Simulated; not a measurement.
WN: geometry relaxation

The run: geometry relaxation of WN (2 atoms in the cell). Method and program: DFT PBE, scalar-relativistic, plane waves, PAW, no spin polarisation.

The structure derives from an entry of the Crystallography Open Database. It belongs to a series of runs on one base structure; here: volume × 1.03, shape and atoms relaxed. Figures and captions count atoms from 1; the log counts them from 0 in places.

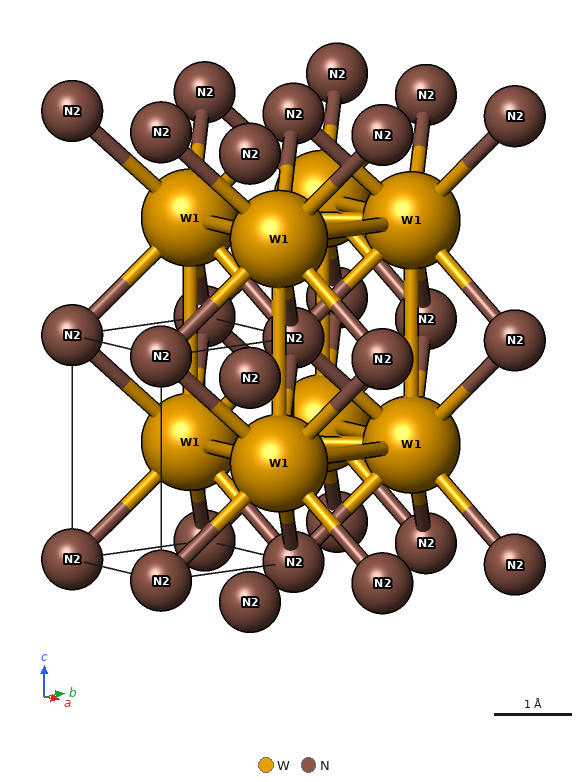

The input geometry (ball-and-stick view of the cell of the calculation, repeated 2 × 2 × 2, seen slightly off an axis; atoms are numbered from 1 in the order of the input).

### Input file
```yaml
crystal:
  lattice:
    - [2.8963611232, 0.0, 0.0]
    - [-1.4481805616, 2.5083223112, 0.0]
    - [0.0, 0.0, 2.9312342]
  atoms:
    - { symbol: W, position: [0.3333333333, 0.6666666667, 0.5] }
    - { symbol: "N", position: [0.0, 0.0, 0.0] }
basis:
  ecutwfc: 420
kpoints:
  mp_grid: { grid: [18, 18, 14] }
hamiltonian:
  xc: pbe
scf:
  occupations: { method: gaussian, width: 0.1 }
output:
  forces: true
  stress: true
  eigenvalues: true
  write_density: true
  write_potential: true
  elf: true
  volumetric_format: npy
relax:
  adjacent_minimum: "off"
  f_tol: 0.01
  max_steps: 30
  cell: { stress_tol: 0.1, fix: [volume] }
```

Command:
```bash
dft run input.yaml --threads 1 --pin off --max-ram 2560MiB --backend cpu --events-out ev --progress --plain --runs-dir out
```

### What the program printed
```
Engine: dft, x86_64-unknown-linux-gnu
Pseudopotentials: kind: paw
Pseudopotential: W, paw, valence charge 14, recommended cutoff 420 eV (normal), W.paw
Pseudopotential: N, paw, valence charge 5, recommended cutoff 420 eV (normal), N.paw
Functional definition: PBE
  parameter kappa = 0.804
  parameter beta = 0.06672455060314922
  exchange = pbe_x(kappa = kappa, mu = beta*pi^2/3)
  correlation = pbe_c(beta = beta)
Crystal: 2 atoms, lattice volume = 21.295 Å³
Basis set: ecut = 420 eV, 405 PW (Γ), exchange–correlation on 40×40×40 points (8 copies of the dense FFT grid, shifted against one another)
Bands: 14, of which v1, the nominal top of the filled ones, is band 10 counted from 1 (9 counted from 0)
Symmetry: 12 space group operations
Space group: P-6m2 (ITA 187), of the structure as read, at distance tolerance 2.8e-5 Å
k-points: 296 of 4536 (time reversal used)
Non-local potential: W, projectors of the file, l = 0: 3, l = 1: 2, l = 2: 2, l = 3: 1
Non-local potential: N, projectors of the file, l = 0: 2, l = 1: 2, l = 2: 1
PAW form: soft (Blöchl's): semilocal exchange-correlation on the pseudo side does not see the compensation charge
PAW one-centre angular grid: W, 590 points (default); XC on 64 Gauss nodes
PAW one-centre angular grid: N, 110 points (default); XC on 64 Gauss nodes
Initial density: superposition of atomic densities (neutral atoms: chi_scale 0, normalization atom), corrected by the library's trained network
Initial wavefunctions: pseudopotential atomic-orbital guess
Functional: x = pbe(κ = 0.804, μ = 0.2195149727645171), c = pbe(β = 0.06672455060314922)
SCF iter   1: F=—  HF=-10768.962043 eV  |F-HF|=—  |Δ(HF+E_count)|=         —  Δρ=1.46e-2  dr2=3.87e-2  ethr=1.77e-3  ⟨swp⟩=5.0  Hψ=19708  notcnv=0
preconditioner: auto → none  [metal: Δε(μ)=0.005 eV  Ē_g=10.914 eV  σ=0.100 eV  W_gap=0.03  n_scr=8 (ndim 8)  ℏωp=26.7 eV  f_vac=0.000  D(μ)=1.10/eV (n_scr^D=8)  sad-step TF]
SCF iter   2: F=—  HF=-10768.958425 eV  |F-HF|=—  |Δ(HF+E_count)|=   3.62e-3  Δρ=9.33e-3  dr2=1.80e-2  ethr=2.04e-4  ⟨swp⟩=1.0  Hψ=6512  notcnv=0
SCF iter   3: F=—  HF=-10768.954703 eV  |F-HF|=—  |Δ(HF+E_count)|=   3.72e-3  Δρ=8.95e-4  dr2=7.92e-5  ethr=9.45e-5  ⟨swp⟩=2.7  Hψ=6225  notcnv=0  defer=1
SCF iter   4: F=—  HF=-10768.954685 eV  |F-HF|=—  |Δ(HF+E_count)|=   1.81e-5  Δρ=1.83e-4  dr2=6.79e-6  ethr=4.17e-7  ⟨swp⟩=2.6  Hψ=6879  notcnv=0  defer=4
iter 5 did not close the SCF: its close was put off for the readings that it lacked (scf_convergence_deferred on its scf_iter line)
SCF iter   5: F=-10768.954683 eV  HF=-10768.954683 eV  |F-HF|=9.92e-9  |Δ(HF+E_count)|=   2.73e-6  Δρ=2.16e-5  dr2=3.93e-8  ethr=3.58e-8  ⟨swp⟩=2.0  Hψ=6466  notcnv=0  defer=4
SCF iter   6: F=-10768.954683 eV  HF=-10768.954683 eV  |F-HF|=4.20e-10  |Δ(HF+E_count)|=   2.39e-8  Δρ=3.16e-6  dr2=9.19e-10  ethr=2.07e-10  ⟨swp⟩=8.4  Hψ=27572  notcnv=0
SCF 1 converged in 6 iterations: F = -10768.954683 eV  dr2 = 9.19e-10
  greatest PAW one-centre occupation: 0.999 electrons in one spin orbital (limit 2), on the W atom at site 0 (counted from 0), in its partial waves of l = 0
relax step   1: F+E_penalty+E_count = -10768.95468259 eV  Δ(F+E_penalty+E_count) = +0.000e0 eV  max|allowed force component| = 1.110e-16 eV/Å  Δτ_max = 0.0000 Å  P = -10.389 GPa  Ω = 21.295 Å³  fix = [volume]  reactions: volume -10.389 GPa  (6 SCF iters, dr2 threshold 1.00e-7 eV, accepted)
Initial density: handed on by an earlier stage of this run
Initial wavefunctions: those handed on with the density
iter 1 solved again at ethr=3.64e-7 eV; its pass at ethr=3.10e-3 eV (dr2=6.92e-5 eV) is discarded
SCF iter   1: F=—  HF=-10768.954847 eV  |F-HF|=—  |Δ(HF+E_count)|=         —  Δρ=7.31e-4  dr2=1.11e-4  ethr=3.64e-7  ⟨swp⟩=2.2  Hψ=24382  notcnv=0
preconditioner: auto → none  [metal: Δε(μ)=0.009 eV  Ē_g=10.972 eV  σ=0.100 eV  W_gap=0.05  n_scr=8 (ndim 8)  ℏωp=26.7 eV  f_vac=0.000  D(μ)=1.09/eV (n_scr^D=8)]
SCF iter   2: F=—  HF=-10768.954786 eV  |F-HF|=—  |Δ(HF+E_count)|=   6.02e-5  Δρ=2.01e-4  dr2=5.68e-6  ethr=3.64e-7  ⟨swp⟩=3.0  Hψ=6866  notcnv=0
SCF iter   3: F=—  HF=-10768.954786 eV  |F-HF|=—  |Δ(HF+E_count)|=   5.77e-7  Δρ=5.78e-5  dr2=3.13e-7  ethr=2.99e-8  ⟨swp⟩=2.1  Hψ=5448  notcnv=0
iter 4 did not close the SCF: its close was put off for the readings that it lacked (scf_convergence_deferred on its scf_iter line)
SCF iter   4: F=-10768.954786 eV  HF=-10768.954786 eV  |F-HF|=8.77e-10  |Δ(HF+E_count)|=   8.82e-8  Δρ=4.57e-6  dr2=1.51e-9  ethr=1.65e-9  ⟨swp⟩=2.2  Hψ=5905  notcnv=0
iter 5 did not close the SCF: its close was put off for the readings that it lacked (scf_convergence_deferred on its scf_iter line)
SCF iter   5: F=-10768.954786 eV  HF=-10768.954786 eV  |F-HF|=7.28e-12  |Δ(HF+E_count)|=   1.15e-9  Δρ=6.19e-7  dr2=3.60e-11  ethr=7.97e-12  ⟨swp⟩=2.1  Hψ=6625  notcnv=0
SCF iter   6: F=-10768.954786 eV  HF=-10768.954786 eV  |F-HF|=1.82e-12  |Δ(HF+E_count)|=    0.00e0  Δρ=1.18e-7  dr2=9.24e-13  ethr=1.00e-12  ⟨swp⟩=5.0  Hψ=18004  notcnv=0
SCF 2 converged in 6 iterations: F = -10768.954786 eV  dr2 = 9.24e-13
relax step   2: F+E_penalty+E_count = -10768.95478597 eV  Δ(F+E_penalty+E_count) = -1.034e-4 eV  max|allowed force component| = 1.203e-16 eV/Å  Δτ_max = 0.0000 Å  P = -10.284 GPa  Ω = 21.295 Å³  energy of the carried Pulay correction = +7.142e-7 eV  fix = [volume]  reactions: volume -10.284 GPa  (6 SCF iters, dr2 threshold 2.00e-7 eV, accepted)
iter 1 solved again at ethr=4.30e-8 eV; its pass at ethr=3.10e-3 eV (dr2=8.17e-6 eV) is discarded
SCF iter   1: F=—  HF=-10768.954849 eV  |F-HF|=—  |Δ(HF+E_count)|=         —  Δρ=2.46e-4  dr2=1.25e-5  ethr=4.30e-8  ⟨swp⟩=2.2  Hψ=23874  notcnv=0
preconditioner: auto → none  [metal: Δε(μ)=0.020 eV  Ē_g=10.972 eV  σ=0.100 eV  W_gap=0.11  n_scr=8 (ndim 8)  ℏωp=26.7 eV  f_vac=0.000  D(μ)=1.10/eV (n_scr^D=8)]
SCF iter   2: F=—  HF=-10768.954821 eV  |F-HF|=—  |Δ(HF+E_count)|=   2.85e-5  Δρ=6.70e-5  dr2=6.29e-7  ethr=4.30e-8  ⟨swp⟩=3.0  Hψ=6868  notcnv=0
iter 3 did not close the SCF: its close was put off for the readings that it lacked (scf_convergence_deferred on its scf_iter line)
SCF iter   3: F=-10768.954820 eV  HF=-10768.954820 eV  |F-HF|=5.82e-11  |Δ(HF+E_count)|=   6.33e-8  Δρ=1.94e-5  dr2=3.50e-8  ethr=3.31e-9  ⟨swp⟩=2.1  Hψ=5448  notcnv=0
iter 4 did not close the SCF: its close was put off for the readings that it lacked (scf_convergence_deferred on its scf_iter line)
SCF iter   4: F=-10768.954820 eV  HF=-10768.954820 eV  |F-HF|=9.28e-11  |Δ(HF+E_count)|=   1.00e-8  Δρ=1.52e-6  dr2=1.67e-10  ethr=1.84e-10  ⟨swp⟩=2.3  Hψ=5912  notcnv=0
iter 5 did not close the SCF: its close was put off for the readings that it lacked (scf_convergence_deferred on its scf_iter line)
SCF iter   5: F=-10768.954820 eV  HF=-10768.954820 eV  |F-HF|=1.82e-12  |Δ(HF+E_count)|=  1.51e-10  Δρ=2.03e-7  dr2=3.90e-12  ethr=1.00e-12  ⟨swp⟩=2.2  Hψ=6616  notcnv=0
SCF iter   6: F=-10768.954820 eV  HF=-10768.954820 eV  |F-HF|=3.64e-12  |Δ(HF+E_count)|=  3.64e-12  Δρ=3.82e-8  dr2=9.77e-14  ethr=1.00e-12  ⟨swp⟩=4.1  Hψ=16618  notcnv=0
SCF 3 converged in 6 iterations: F = -10768.954820 eV  dr2 = 9.77e-14
relax step   3: F+E_penalty+E_count = -10768.95482047 eV  Δ(F+E_penalty+E_count) = -3.451e-5 eV  max|allowed force component| = 1.203e-16 eV/Å  Δτ_max = 0.0000 Å  P = -10.320 GPa  Ω = 21.295 Å³  energy of the carried Pulay correction = +4.751e-7 eV  fix = [volume]  reactions: volume -10.320 GPa  (6 SCF iters, dr2 threshold 2.00e-7 eV, accepted)
Initial wavefunctions: pseudopotential atomic-orbital guess (no wavefunctions were taken with the density)
iter 1 solved again at ethr=3.81e-8 eV; its pass at ethr=3.10e-3 eV (dr2=7.24e-6 eV) is discarded
SCF iter   1: F=—  HF=-10768.954850 eV  |F-HF|=—  |Δ(HF+E_count)|=         —  Δρ=1.44e-5  dr2=4.40e-9  ethr=3.81e-8  ⟨swp⟩=3.4  Hψ=32015  notcnv=0
SCF iter   2: F=—  HF=-10768.954827 eV  |F-HF|=—  |Δ(HF+E_count)|=   2.25e-5  Δρ=7.40e-6  dr2=1.16e-9  ethr=2.31e-11  ⟨swp⟩=2.9  Hψ=7786  notcnv=0
iter 3 did not close the SCF: its close was put off for the readings that it lacked (scf_convergence_deferred on its scf_iter line)
SCF iter   3: F=-10768.954827 eV  HF=-10768.954827 eV  |F-HF|=0.00e0  |Δ(HF+E_count)|=   5.24e-9  Δρ=7.60e-7  dr2=6.05e-11  ethr=6.09e-12  ⟨swp⟩=2.0  Hψ=5646  notcnv=0
iter 4 did not close the SCF: its close was put off for the readings that it lacked (scf_convergence_deferred on its scf_iter line)
SCF iter   4: F=-10768.954827 eV  HF=-10768.954827 eV  |F-HF|=7.28e-12  |Δ(HF+E_count)|=  2.00e-11  Δρ=2.78e-7  dr2=7.61e-12  ethr=1.00e-12  ⟨swp⟩=1.0  Hψ=4144  notcnv=0
iter 5 did not close the SCF: its close was put off for the readings that it lacked (scf_convergence_deferred on its scf_iter line)
SCF iter   5: F=-10768.954827 eV  HF=-10768.954827 eV  |F-HF|=7.28e-12  |Δ(HF+E_count)|=  3.64e-12  Δρ=5.81e-8  dr2=4.93e-13  ethr=1.00e-12  ⟨swp⟩=1.0  Hψ=4144  notcnv=0
iter 6 did not close the SCF: its close was put off for the readings that it lacked (scf_convergence_deferred on its scf_iter line)
SCF iter   6: F=-10768.954827 eV  HF=-10768.954827 eV  |F-HF|=3.64e-12  |Δ(HF+E_count)|=  7.28e-12  Δρ=6.68e-9  dr2=5.15e-15  ethr=1.00e-12  ⟨swp⟩=1.0  Hψ=4144  notcnv=0
SCF iter   7: F=-10768.954827 eV  HF=-10768.954827 eV  |F-HF|=1.82e-12  |Δ(HF+E_count)|=    0.00e0  Δρ=1.43e-9  dr2=1.33e-16  ethr=1.00e-12  ⟨swp⟩=3.1  Hψ=13264  notcnv=0
SCF 4 converged in 7 iterations: F = -10768.954827 eV  dr2 = 1.33e-16
relax step   4: F+E_penalty+E_count = -10768.95482723 eV  Δ(F+E_penalty+E_count) = -6.754e-6 eV  max|allowed force component| = 1.573e-16 eV/Å  Δτ_max = 0.0000 Å  P = -10.319 GPa  Ω = 21.295 Å³  fix = [volume]  reactions: volume -10.319 GPa  stress off target by 1.21e-2 GPa on what of the cell is left free  SCF on the basis re-selected at this cell (its energy is not comparable with the rows above)  (7 SCF iters)
```

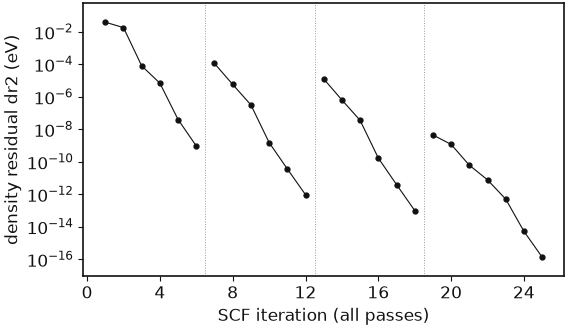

Convergence of the self-consistent field: density residual dr2 against the SCF iteration. The dotted lines part the SCF passes of the relaxation: geometry steps, rejected trials and re-solves on a re-selected basis. The passes take 6, 6, 6 and 7 iterations.

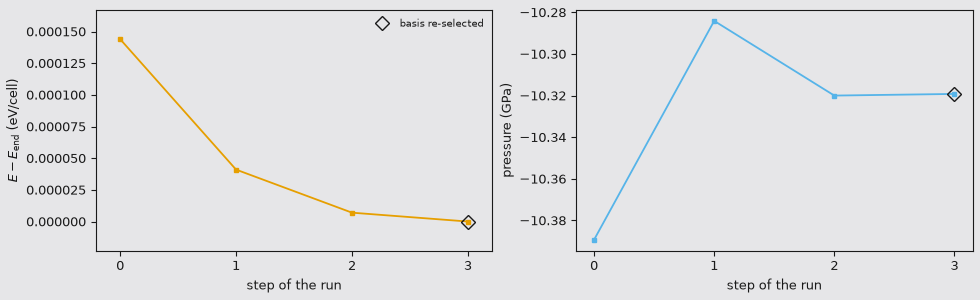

Progress of the relaxation, step by step (the first geometry is step 0 here and step 1 in the log). After 2 geometry steps the energy has fallen by 0.1 meV per cell of the calculation. All forces vanish by symmetry, so only the cell relaxes. The pressure goes from −10.39 to −10.32 GPa. No atom moves by more than 0.005 Å relative to the cell. Distances before and after: W1–W1 2.931 → 2.925 Å. The space group stays P-6m2 (No. 187). A last SCF at the same geometry on a re-selected plane-wave basis shifts the energy by next to nothing (0.0 meV per cell of the calculation). (Atoms are counted from 1 in the order of the input.)

```
basis re-selected at this cell: Δ(F+E_penalty+E_count) = -6.754e-6 eV, ΔP = +0.001 GPa vs the last step (what re-selecting the basis moved, of the pressure what is left beyond the Pulay correction that the steps carried, after the strain that the cell walked since its last selection, with what the two solves' SCF thresholds leave and, on support functions, any second-order correction that the steps lacked; it is no measure of the basis error at this ecutwfc). This SCF's stress stands 1.21e-2 GPa from its target on what of the cell is left free (relax.cell.stress_tol is 1.00e-1 GPa) and its largest allowed force component is 1.57e-16 eV/Å (relax.f_tol is 1.00e-2 eV/Å): within both
SCF converged after 7 iterations
Free energy (F): -10768.954827 eV
Harris-Foulkes:  -10768.954827 eV  (|F-HF|=1.82e-12)
Internal energy: -10768.949329 eV  (E = F + TS)
E sigma→0 (E₀):  -10768.952078 eV
Entropy (-TS):   -0.005498 eV (-2.749 meV/atom)
Fermi energy:    21.853331 eV
--- Per-component energies (eV) ---
  E_band       = -60.744931
  E_kinetic    = 581.336115
  E_local      = -728.718525  (includes V_loc(G=0)·N_el)
  E_nonlocal   = 45.444175
  E_hartree    = 250.147978
  E_xc         = -326.955517
  E_vxc        = -315.185424  (∫ρ·V_xc dr)
  E_paw        = -8689.489283  (= ΣΔE_a)
  E_vpaw       = -143.917261  (= ΣTr[D̂ρ^β])
  E_aug_tail   = 0.000034  (compensation charges beyond the density's cutoff)
  E_ewald      = -1900.714306
  E_smearing   = -0.005498  (= −TS)
  E_closure    = -0.000000  (closes the sum)
  Σ components = -10768.954827   (vs F -10768.954827, Δ=0.00e0)
--- Forces (eV/Å), atoms counted from 1 ---
  atom   1  W      0.00000000     0.00000000    -0.00000000
  atom   2  N      0.00000000     0.00000000    -0.00000000
  max |Σ_I F_I| component: 5.74e-16 eV/Å
--- Stress (GPa, compression-positive) ---
      -10.313159      -0.000000       0.000000
       -0.000000     -10.313159       0.000000
        0.000000       0.000000     -10.331292
  P = ⅓ Tr σ = -10.3192 GPa (-103.192 kbar)
--- Band table (eV; the first three rows and the last of 296) ---
  k-point 0: bands = ["-53.8221", "-18.0973", "-17.6248", "-17.6248", "2.7588", "15.7963", "16.0355", "16.0355", "17.4356", "22.8196", "23.1857", "23.1857", "23.3986", "23.3986"]
  k-point 1: bands = ["-53.8207", "-18.1277", "-17.6224", "-17.6224", "2.8529", "15.4657", "16.0764", "16.0764", "17.6750", "22.4762", "22.4762", "23.0162", "23.9584", "23.9584"]
  k-point 2: bands = ["-53.8168", "-18.2119", "-17.6156", "-17.6156", "3.1244", "14.6995", "16.1929", "16.1929", "18.2467", "21.6534", "21.6534", "23.5335", "24.3331", "24.3331"]
  k-point 295: bands = ["-53.7283", "-18.4756", "-18.1424", "-18.0979", "4.9423", "12.3309", "13.8570", "16.4016", "19.5135", "24.0141", "24.2387", "26.1401", "27.2560", "28.7413"]
--- Relaxed structure (3 steps of the walk, 3 accepted, 1 SCFs on fresh bases) ---
  F+E_penalty+E_count = -10768.95482723 eV   max|allowed force component| = 1.573e-16 eV/Å   (the final SCF, on the basis selected at the relaxed cell)
  cell:  # Å, volume = 21.2954 Å³
    - [2.8993645384914237, 1.77098008434399e-32, 0.0]
    - [-1.4496822692457119, 2.510923345165318, 0.0]
    - [0.0, 0.0, 2.92516448802275]
  atoms:
    - { symbol: W, position: [0.3333333333333333, 0.6666666666666666, 0.5] }
    - { symbol: N, position: [3.0814879110195774e-33, -2.7755575615628907e-17, 0.0] }
```

### Trajectory as extended XYZ (Å, eV, eV/Å), 4 frames, from step=1 to step=4
```
2
Lattice="2.8964 0.0000 0.0000 -1.4482 2.5083 0.0000 0.0000 0.0000 2.9312" Properties=species:S:1:pos:R:3:forces:R:3 step=1 energy=-10768.95468 pressure_GPa=-10.39
W     0.0000    1.6722    1.4656    0.0000   0.0000   0.0000
N     0.0000    0.0000    0.0000    0.0000   0.0000   0.0000
2
Lattice="2.9009 0.0000 0.0000 -1.4504 2.5122 0.0000 0.0000 0.0000 2.9221" Properties=species:S:1:pos:R:3:forces:R:3 step=2 energy=-10768.95479 pressure_GPa=-10.28
W     0.0000    1.6748    1.4611    0.0000   0.0000   0.0000
N     0.0000    0.0000    0.0000    0.0000   0.0000   0.0000
2
Lattice="2.8994 0.0000 0.0000 -1.4497 2.5109 0.0000 0.0000 0.0000 2.9252" Properties=species:S:1:pos:R:3:forces:R:3 step=3 energy=-10768.95482 pressure_GPa=-10.32
W     0.0000    1.6739    1.4626    0.0000   0.0000   0.0000
N     0.0000    0.0000    0.0000    0.0000   0.0000   0.0000
2
Lattice="2.8994 0.0000 0.0000 -1.4497 2.5109 0.0000 0.0000 0.0000 2.9252" Properties=species:S:1:pos:R:3:forces:R:3 step=4 energy=-10768.95483 pressure_GPa=-10.32
W     0.0000    1.6739    1.4626    0.0000   0.0000   0.0000
N     0.0000    0.0000    0.0000    0.0000   0.0000   0.0000
```

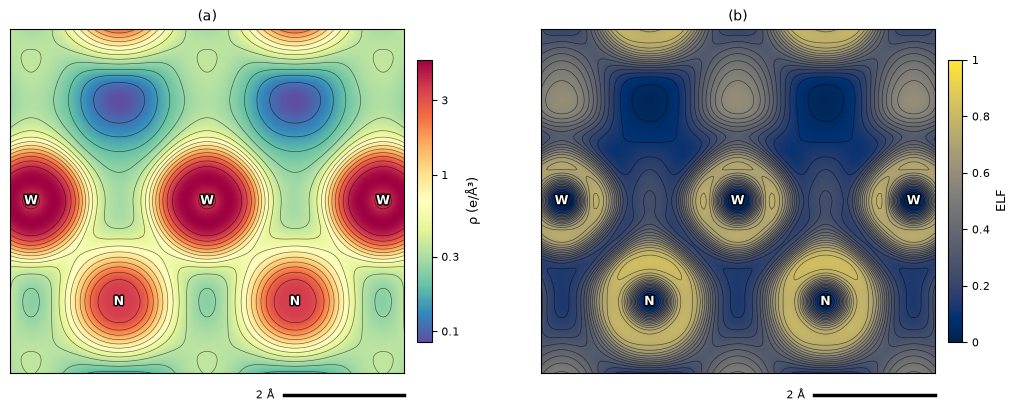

(a) valence pseudo-density; (b) electron localisation function on the (110) plane of the conventional cell. Atoms in the plane: W and N. W–N (2.22 Å): ρ is about 0.58 e/Å³ halfway; the ELF is about 0.20 at the midpoint; a polar contact without a shared pair, in a metal. W–W (2.93 Å): the density is about 0.29 e/Å³ at the midpoint; the ELF is about 0.25 at the midpoint; no localised pair between them. Away from the nuclei the density in this plane falls to 0.09 e/Å³ at its lowest. The ELF has a maximum of about 0.60 in the space between the atoms. The strong features right at W lie inside the PAW spheres (semicore, d or f shells) and say nothing about bonding. The plotted fields are those of the smooth pseudo-waves, so they aren't physical inside the PAW spheres.

### Results in brief

- outcome: converged
- space group (tolerance 0.01 Å): P-6m2 (187)
- electrons treated: 19
- free energy: −10768.9548 eV
- Fermi energy: 21.853 eV
- gap on the k-point mesh: none (metallic)
- pressure: −10.32 GPa
- final volume: 21.30 Å³
- largest force (length of the vector) at the end: under 0.001 eV/Å
- final cell: a = 2.899 Å, b = 2.899 Å, c = 2.925 Å, α = 90.00°, β = 90.00°, γ = 120.00°
- hardware: 1 thread of Intel Xeon @ 2.50GHz (Skylake/Cascade Lake), 144 GiB of memory available, shared host
- wall time: 38 s
- peak memory: 0.55 GiB

### Notes

Spin–orbit coupling is left out, which matters for W. The cell holds an odd number of electrons but the run has no spin polarisation. The cell is under a tension of 10.3 GPa at this level, so it is not at its volume of zero pressure.
